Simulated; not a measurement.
# W: geometry relaxation

- system: W (Im-3m, 1 atom in the cell)
- method: DFT PBE, scalar-relativistic, plane waves, PAW, no spin polarisation

The structure derives from an entry of the Crystallography Open Database. Figures and captions count atoms from 1; the log counts them from 0 in places.

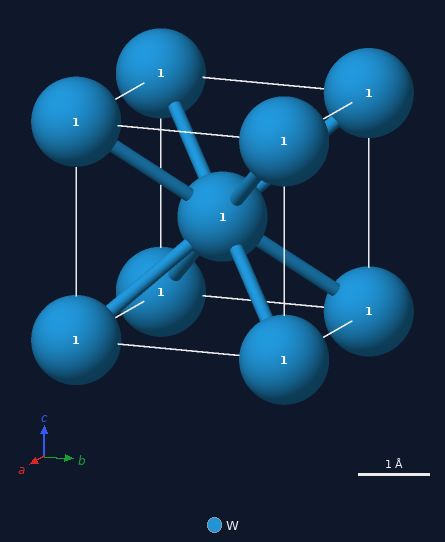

The structure as given in the input (ball-and-stick view of the cell 2 times as large as that of the calculation, set on its symmetry axes, seen slightly off an axis; atoms are numbered from 1 in the order of the input). Near neighbours in the crystal (not all of them lie inside the picture): W has 8 W at 2.77 Å.

**Key numbers**

```csv
quantity,value
outcome,converged
space group (tolerance 0.01 Å),Im-3m (229)
electrons treated,14
free energy,−10384.8197 eV
Fermi energy,22.176 eV
gap on the k-point mesh,none (metallic)
pressure,0.00 GPa
final volume,16.13 Å³
largest force (length of the vector) at the end,under 0.001 eV/Å
final cell,"a = 2.757 Å, b = 2.757 Å, c = 2.757 Å, α = 109.47°, β = 109.47°, γ = 109.47°"
hardware,"4 threads of AMD EPYC (Zen 3), 189 GiB of memory available, shared host"
wall time,5.4 s (CPU time 17 s)
peak memory,0.36 GiB
```

**Notes**

Spin–orbit coupling is left out, which matters for W.

**The input**
```yaml
crystal:
  lattice:
    - [-1.5973, 1.5973, 1.5973]
    - [1.5973, -1.5973, 1.5973]
    - [1.5973, 1.5973, -1.5973]
  atoms:
    - { symbol: W, position: [0.0, 0.0, 0.0] }
basis:
  ecutwfc: 420
kpoints:
  mp_grid: { grid: [18, 18, 18] }
hamiltonian:
  xc: pbe
scf:
  occupations: { method: gaussian, width: 0.1 }
output:
  forces: true
  stress: true
  eigenvalues: true
  write_density: true
  write_potential: true
  elf: true
  volumetric_format: npy
relax:
  adjacent_minimum: "off"
  f_tol: 0.005
  max_steps: 80
  cell: { stress_tol: 0.05 }
```

Launch command:
```bash
dft run input.yaml --threads 4 --pin off --max-ram 10240MiB --backend cpu --events-out ev --progress --plain --runs-dir out
```

**Log**
```
Engine: dft, x86_64-unknown-linux-gnu
Pseudopotentials: kind: paw
Pseudopotential: W, paw, valence charge 14, recommended cutoff 420 eV (normal), W.paw
Functional definition: PBE
  parameter kappa = 0.804
  parameter beta = 0.06672455060314922
  exchange = pbe_x(kappa = kappa, mu = beta*pi^2/3)
  correlation = pbe_c(beta = beta)
Crystal: 1 atoms, lattice volume = 16.301 Å³
Basis set: ecut = 420 eV, 321 PW (Γ), exchange–correlation on 40×40×40 points (8 copies of the dense FFT grid, shifted against one another)
Bands: 11, of which v1, the nominal top of the filled ones, is band 7 counted from 1 (6 counted from 0)
Symmetry: 48 space group operations
Space group: Im-3m (ITA 229), of the structure as read, at distance tolerance 2.5e-5 Å
k-points: 195 of 5832
Non-local potential: W, projectors of the file, l = 0: 3, l = 1: 2, l = 2: 2, l = 3: 1
PAW form: soft (Blöchl's): semilocal exchange-correlation on the pseudo side does not see the compensation charge
PAW one-centre angular grid: W, 590 points (default); XC on 64 Gauss nodes
Initial density: superposition of atomic densities (neutral atoms: chi_scale 0, normalization atom), corrected by the library's trained network
Initial wavefunctions: pseudopotential atomic-orbital guess
Functional: x = pbe(κ = 0.804, μ = 0.2195149727645171), c = pbe(β = 0.06672455060314922)
SCF iter   1: F=—  HF=-10384.818322 eV  |F-HF|=—  |Δ(HF+E_count)|=         —  Δρ=1.61e-3  dr2=1.70e-4  ethr=1.77e-3  ⟨swp⟩=5.0  Hψ=11235  notcnv=0
preconditioner: auto → none  [metal: Δε(μ)=0.021 eV  Ē_g=8.795 eV  σ=0.100 eV  W_gap=0.12  n_scr=0 (ndim 8)  ℏωp=22.5 eV  f_vac=0.000  D(μ)=0.72/eV (n_scr^D=12)]
SCF iter   2: F=—  HF=-10384.818050 eV  |F-HF|=—  |Δ(HF+E_count)|=   2.73e-4  Δρ=7.90e-4  dr2=3.06e-5  ethr=1.21e-6  ⟨swp⟩=2.5  Hψ=4897  notcnv=0
SCF iter   3: F=—  HF=-10384.818080 eV  |F-HF|=—  |Δ(HF+E_count)|=   2.99e-5  Δρ=1.43e-4  dr2=2.14e-6  ethr=2.19e-7  ⟨swp⟩=2.0  Hψ=3240  notcnv=0
SCF iter   4: F=—  HF=-10384.818080 eV  |F-HF|=—  |Δ(HF+E_count)|=   1.52e-7  Δρ=1.01e-4  dr2=1.32e-6  ethr=1.53e-8  ⟨swp⟩=2.0  Hψ=3506  notcnv=0
SCF iter   5: F=—  HF=-10384.818079 eV  |F-HF|=—  |Δ(HF+E_count)|=   4.52e-7  Δρ=4.89e-5  dr2=3.09e-7  ethr=9.45e-9  ⟨swp⟩=2.0  Hψ=3152  notcnv=0
SCF iter   6: F=-10384.818079 eV  HF=-10384.818079 eV  |F-HF|=1.56e-8  |Δ(HF+E_count)|=   1.28e-7  Δρ=1.22e-5  dr2=1.94e-8  ethr=7.14e-10  ⟨swp⟩=9.0  Hψ=13760  notcnv=0
SCF 1 converged in 6 iterations: F = -10384.818079 eV  dr2 = 1.94e-8
  greatest PAW one-centre occupation: 1.000 electrons in one spin orbital (limit 2), on the W atom at site 0 (counted from 0), in its partial waves of l = 0
relax step   1: F+E_penalty+E_count = -10384.81807920 eV  Δ(F+E_penalty+E_count) = +0.000e0 eV  max|allowed force component| = 0.000e0 eV/Å  Δτ_max = 0.0000 Å  P = -3.096 GPa  Ω = 16.301 Å³  (6 SCF iters, dr2 threshold 1.00e-7 eV, accepted)
Crystal: 1 atoms, lattice volume = 15.641 Å³
Initial density: handed on by an earlier stage of this run
Initial wavefunctions: those handed on with the density
iter 1 solved again at ethr=5.56e-7 eV; its pass at ethr=3.10e-3 eV (dr2=7.78e-5 eV) is discarded
SCF iter   1: F=—  HF=-10384.804836 eV  |F-HF|=—  |Δ(HF+E_count)|=         —  Δρ=1.48e-3  dr2=8.36e-5  ethr=5.56e-7  ⟨swp⟩=2.2  Hψ=16057  notcnv=0
preconditioner: auto → none  [metal: Δε(μ)=0.015 eV  Ē_g=9.189 eV  σ=0.100 eV  W_gap=0.09  n_scr=0 (ndim 8)  ℏωp=23.0 eV  f_vac=0.000  D(μ)=0.68/eV (n_scr^D=0)]
SCF iter   2: F=—  HF=-10384.804894 eV  |F-HF|=—  |Δ(HF+E_count)|=   5.79e-5  Δρ=7.46e-4  dr2=2.04e-5  ethr=5.56e-7  ⟨swp⟩=1.5  Hψ=2644  notcnv=0
SCF iter   3: F=—  HF=-10384.804918 eV  |F-HF|=—  |Δ(HF+E_count)|=   2.42e-5  Δρ=7.02e-5  dr2=4.40e-7  ethr=1.46e-7  ⟨swp⟩=2.1  Hψ=2424  notcnv=0
SCF iter   4: F=-10384.804918 eV  HF=-10384.804918 eV  |F-HF|=1.40e-9  |Δ(HF+E_count)|=   7.43e-8  Δρ=1.16e-5  dr2=5.89e-9  ethr=7.14e-10  ⟨swp⟩=9.5  Hψ=15160  notcnv=0
SCF 2 converged in 4 iterations: F = -10384.804918 eV  dr2 = 5.89e-9
relax step   2: F+E_penalty+E_count = -10384.80491781 eV  Δ(F+E_penalty+E_count) = +1.316e-2 eV  max|allowed force component| = 0.000e0 eV/Å  Δτ_max = 0.0000 Å  P = +10.111 GPa  Ω = 15.641 Å³  energy of the carried Pulay correction = +3.023e-4 eV  (4 SCF iters, dr2 threshold 1.00e-7 eV, rejected (line search))
Crystal: 1 atoms, lattice volume = 16.141 Å³
iter 1 solved again at ethr=5.19e-7 eV; its pass at ethr=3.10e-3 eV (dr2=7.26e-5 eV) is discarded
SCF iter   1: F=—  HF=-10384.819740 eV  |F-HF|=—  |Δ(HF+E_count)|=         —  Δρ=1.13e-3  dr2=5.09e-5  ethr=5.19e-7  ⟨swp⟩=2.3  Hψ=15462  notcnv=0
preconditioner: auto → none  [metal: Δε(μ)=0.020 eV  Ē_g=8.892 eV  σ=0.100 eV  W_gap=0.11  n_scr=0 (ndim 8)  ℏωp=22.6 eV  f_vac=0.000  D(μ)=0.71/eV (n_scr^D=12)]
SCF iter   2: F=—  HF=-10384.819775 eV  |F-HF|=—  |Δ(HF+E_count)|=   3.44e-5  Δρ=5.68e-4  dr2=1.24e-5  ethr=3.63e-7  ⟨swp⟩=1.2  Hψ=2381  notcnv=0
SCF iter   3: F=—  HF=-10384.819789 eV  |F-HF|=—  |Δ(HF+E_count)|=   1.46e-5  Δρ=5.70e-5  dr2=3.22e-7  ethr=8.89e-8  ⟨swp⟩=2.2  Hψ=2562  notcnv=0
SCF iter   4: F=—  HF=-10384.819788 eV  |F-HF|=—  |Δ(HF+E_count)|=   1.76e-6  Δρ=8.35e-6  dr2=3.22e-9  ethr=2.30e-9  ⟨swp⟩=2.0  Hψ=3229  notcnv=0
SCF iter   5: F=—  HF=-10384.819788 eV  |F-HF|=—  |Δ(HF+E_count)|=  2.51e-10  Δρ=5.75e-7  dr2=2.41e-11  ethr=2.30e-11  ⟨swp⟩=2.1  Hψ=3481  notcnv=0
SCF iter   6: F=-10384.819788 eV  HF=-10384.819788 eV  |F-HF|=7.28e-12  |Δ(HF+E_count)|=  5.46e-12  Δρ=3.01e-8  dr2=1.37e-13  ethr=1.00e-12  ⟨swp⟩=5.5  Hψ=7779  notcnv=0
SCF 3 converged in 6 iterations: F = -10384.819788 eV  dr2 = 1.37e-13
relax step   3: F+E_penalty+E_count = -10384.81978753 eV  Δ(F+E_penalty+E_count) = -1.708e-3 eV  max|allowed force component| = 0.000e0 eV/Å  Δτ_max = 0.0000 Å  P = -0.161 GPa  Ω = 16.141 Å³  energy of the carried Pulay correction = +7.200e-5 eV  (6 SCF iters, accepted)
Crystal: 1 atoms, lattice volume = 16.133 Å³
iter 1 solved again at ethr=3.43e-10 eV; its pass at ethr=3.10e-3 eV (dr2=4.80e-8 eV) is discarded
SCF iter   1: F=—  HF=-10384.819797 eV  |F-HF|=—  |Δ(HF+E_count)|=         —  Δρ=1.91e-5  dr2=1.46e-8  ethr=3.43e-10  ⟨swp⟩=2.2  Hψ=14161  notcnv=0
preconditioner: auto → none  [metal: Δε(μ)=0.019 eV  Ē_g=8.896 eV  σ=0.100 eV  W_gap=0.11  n_scr=0 (ndim 8)  ℏωp=22.6 eV  f_vac=0.000  D(μ)=0.71/eV (n_scr^D=12)]
SCF iter   2: F=-10384.819796 eV  HF=-10384.819796 eV  |F-HF|=3.90e-9  |Δ(HF+E_count)|=   1.38e-6  Δρ=9.65e-6  dr2=3.60e-9  ethr=1.04e-10  ⟨swp⟩=6.9  Hψ=9418  notcnv=0
SCF 4 converged in 2 iterations: F = -10384.819796 eV  dr2 = 3.60e-9
relax step   4: F+E_penalty+E_count = -10384.81979577 eV  Δ(F+E_penalty+E_count) = -8.243e-6 eV  max|allowed force component| = 0.000e0 eV/Å  Δτ_max = 0.0000 Å  P = +0.003 GPa  Ω = 16.133 Å³  energy of the carried Pulay correction = +7.594e-5 eV  (2 SCF iters, dr2 threshold 6.51e-8 eV, accepted)
Initial wavefunctions: pseudopotential atomic-orbital guess (no wavefunctions were taken with the density)
iter 1 solved again at ethr=4.07e-8 eV; its pass at ethr=3.10e-3 eV (dr2=5.70e-6 eV) is discarded
SCF iter   1: F=—  HF=-10384.819723 eV  |F-HF|=—  |Δ(HF+E_count)|=         —  Δρ=2.54e-5  dr2=1.89e-8  ethr=4.07e-8  ⟨swp⟩=3.0  Hψ=17432  notcnv=0
SCF iter   2: F=—  HF=-10384.819721 eV  |F-HF|=—  |Δ(HF+E_count)|=   2.10e-6  Δρ=1.17e-5  dr2=3.41e-9  ethr=1.35e-10  ⟨swp⟩=2.3  Hψ=3464  notcnv=0
SCF iter   3: F=—  HF=-10384.819721 eV  |F-HF|=—  |Δ(HF+E_count)|=   2.25e-9  Δρ=1.10e-6  dr2=4.60e-11  ethr=2.44e-11  ⟨swp⟩=2.6  Hψ=3442  notcnv=0
SCF iter   4: F=-10384.819721 eV  HF=-10384.819721 eV  |F-HF|=3.64e-12  |Δ(HF+E_count)|=  4.91e-11  Δρ=2.52e-7  dr2=1.86e-12  ethr=1.00e-12  ⟨swp⟩=6.2  Hψ=8873  notcnv=0
SCF 5 converged in 4 iterations: F = -10384.819721 eV  dr2 = 1.86e-12
relax step   5: F+E_penalty+E_count = -10384.81972135 eV  Δ(F+E_penalty+E_count) = +7.442e-5 eV  max|allowed force component| = 0.000e0 eV/Å  Δτ_max = 0.0000 Å  P = +0.003 GPa  Ω = 16.133 Å³  stress off target by 3.50e-3 GPa  SCF on the basis re-selected at this cell (its energy is not comparable with the rows above)  (4 SCF iters)
```

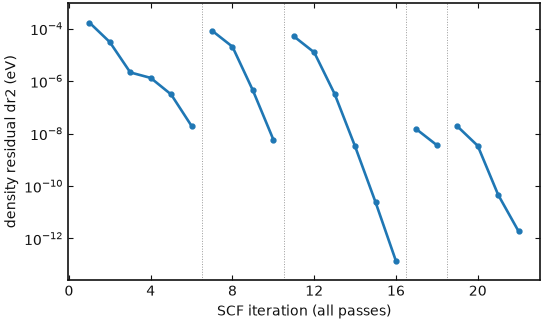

Convergence of the self-consistent field: density residual dr2 against the SCF iteration. The dotted lines part the SCF passes of the relaxation: geometry steps, rejected trials and re-solves on a re-selected basis. The 5 passes take 2 to 6 iterations each, 22 in all.

```
basis re-selected at this cell: Δ(F+E_penalty+E_count) = +7.442e-5 eV, ΔP = +0.001 GPa vs the last step (what re-selecting the basis moved, of the pressure what is left beyond the Pulay correction that the steps carried, after the strain that the cell walked since its last selection, with what the two solves' SCF thresholds leave and, on support functions, any second-order correction that the steps lacked; it is no measure of the basis error at this ecutwfc). This SCF's stress stands 3.50e-3 GPa from its target on what of the cell is left free (relax.cell.stress_tol is 5.00e-2 GPa) and its largest allowed force component is 0.00e0 eV/Å (relax.f_tol is 5.00e-3 eV/Å): within both
SCF converged after 4 iterations
Free energy (F): -10384.819721 eV
Harris-Foulkes:  -10384.819721 eV  (|F-HF|=3.64e-12)
Internal energy: -10384.816174 eV  (E = F + TS)
E sigma→0 (E₀):  -10384.817948 eV
Entropy (-TS):   -0.003548 eV (-3.548 meV/atom)
Fermi energy:    22.175911 eV
--- Per-component energies (eV) ---
  E_band       = -87.385726
  E_kinetic    = 449.518672
  E_local      = -610.816925  (includes V_loc(G=0)·N_el)
  E_nonlocal   = 0.288982
  E_hartree    = 218.569327
  E_xc         = -266.832477
  E_vxc        = -238.646893  (∫ρ·V_xc dr)
  E_paw        = -8562.393005  (= ΣΔE_a)
  E_vpaw       = -124.868158  (= ΣTr[D̂ρ^β])
  E_aug_tail   = -0.000063  (compensation charges beyond the density's cutoff)
  E_ewald      = -1613.150684
  E_smearing   = -0.003548  (= −TS)
  E_closure    = 0.000000  (closes the sum)
  Σ components = -10384.819721   (vs F -10384.819721, Δ=0.00e0)
--- Forces (eV/Å), atoms counted from 1 ---
  atom   1  W      0.00000000     0.00000000     0.00000000
  max |Σ_I F_I| component: 4.42e-32 eV/Å
--- Stress (GPa, compression-positive) ---
        0.003497      -0.000000      -0.000000
        0.000000       0.003497       0.000000
        0.000000       0.000000       0.003497
  P = ⅓ Tr σ = 0.0035 GPa (0.035 kbar)
--- Band table (eV; the first three rows and the last of 195) ---
  k-point 0: bands = ["-51.9471", "-15.5731", "-15.5731", "-15.5731", "12.6441", "20.9698", "20.9698", "20.9698", "24.3885", "24.3885", "36.6466"]
  k-point 1: bands = ["-51.9434", "-15.6128", "-15.5855", "-15.5733", "12.7909", "20.8810", "20.9507", "21.1114", "24.2457", "24.3901", "36.7707"]
  k-point 2: bands = ["-51.9326", "-15.7259", "-15.6212", "-15.5738", "13.2155", "20.6353", "20.8668", "21.5318", "23.9384", "24.4014", "37.0807"]
  k-point 194: bands = ["-51.7291", "-16.4290", "-16.4290", "-16.4290", "16.4788", "16.4788", "27.2133", "27.2133", "27.2133", "30.2823", "30.2823"]
--- Relaxed structure (4 steps of the walk, 3 accepted, 1 SCFs on fresh bases) ---
  F+E_penalty+E_count = -10384.81972135 eV   max|allowed force component| = 0.000e0 eV/Å   (the final SCF, on the basis selected at the relaxed cell)
  cell:  # Å, volume = 16.1328 Å³
    - [-1.591779322393118, 1.591779322393118, 1.591779322393118]
    - [1.591779322393118, -1.591779322393118, 1.591779322393118]
    - [1.591779322393118, 1.591779322393118, -1.591779322393118]
  atoms:
    - { symbol: W, position: [0.0, 0.0, 0.0] }
```

**Trajectory as extended XYZ (Å, eV, eV/Å), 5 frames, from step=1 to step=5**
```
1
Lattice="-1.5973 1.5973 1.5973 1.5973 -1.5973 1.5973 1.5973 1.5973 -1.5973" Properties=species:S:1:pos:R:3:forces:R:3 step=1 energy=-10384.81808 pressure_GPa=-3.10
W     0.0000    0.0000    0.0000    0.0000   0.0000   0.0000
1
Lattice="-1.5754 1.5754 1.5754 1.5754 -1.5754 1.5754 1.5754 1.5754 -1.5754" Properties=species:S:1:pos:R:3:forces:R:3 step=2 energy=-10384.80492 pressure_GPa=10.11 accepted=F
W     0.0000    0.0000    0.0000    0.0000   0.0000   0.0000
1
Lattice="-1.5921 1.5921 1.5921 1.5921 -1.5921 1.5921 1.5921 1.5921 -1.5921" Properties=species:S:1:pos:R:3:forces:R:3 step=3 energy=-10384.81979 pressure_GPa=-0.16
W     0.0000    0.0000    0.0000    0.0000   0.0000   0.0000
1
Lattice="-1.5918 1.5918 1.5918 1.5918 -1.5918 1.5918 1.5918 1.5918 -1.5918" Properties=species:S:1:pos:R:3:forces:R:3 step=4 energy=-10384.81980 pressure_GPa=0.00
W     0.0000    0.0000    0.0000    0.0000   0.0000   0.0000
1
Lattice="-1.5918 1.5918 1.5918 1.5918 -1.5918 1.5918 1.5918 1.5918 -1.5918" Properties=species:S:1:pos:R:3:forces:R:3 step=5 energy=-10384.81972 pressure_GPa=0.00
W     0.0000    0.0000    0.0000    0.0000   0.0000   0.0000
```

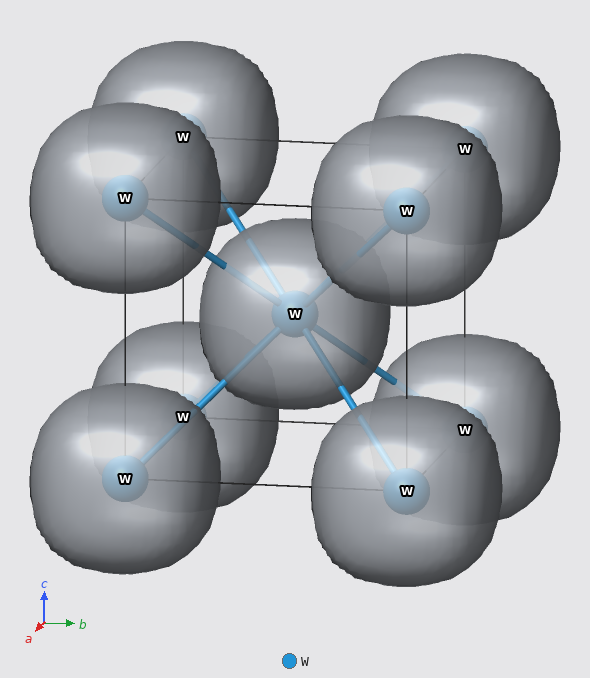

Isosurface of the valence pseudo-density at 0.5 e/Å³ (grey), seen slightly off an axis. Sticks mark near contacts. The outline is the cell set on symmetry axes. At this value the density breaks into separate islands; it holds about 75 % of the electrons treated as valence (semicore included). It is pinched off along the W–W (2.76 Å) contacts. On the grid the lowest density along these lines, outside the cores, is 0.41 e/Å³ (W–W, 2.76 Å). In a PAW calculation such maps are meaningful between the atoms, not at the nuclei.

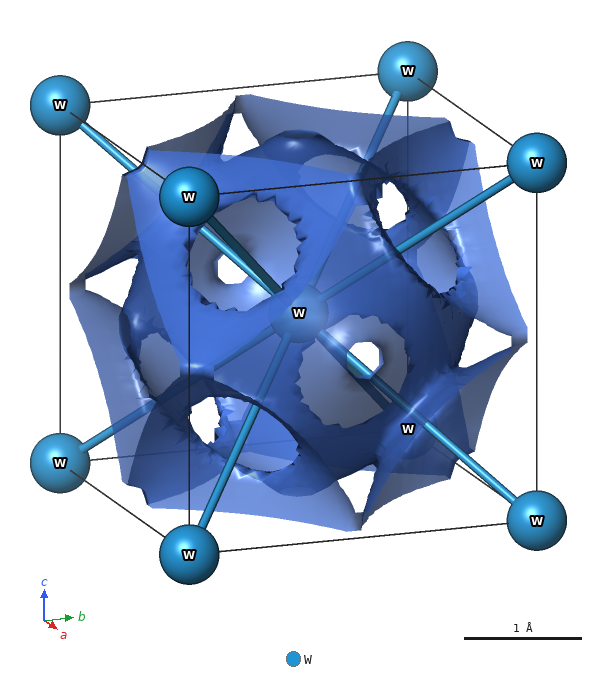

Isosurface of the ELF at 0.4 (blue), seen slightly off an axis. Only the valence region is drawn (cores and ρ < 0.01 e/Å³ removed). Sticks mark near contacts. The outline is the cell set on symmetry axes. Along the contacts the grid gives the following. W–W (2.76 Å): the ELF is about 0.40 at the midpoint (metallic bonding.
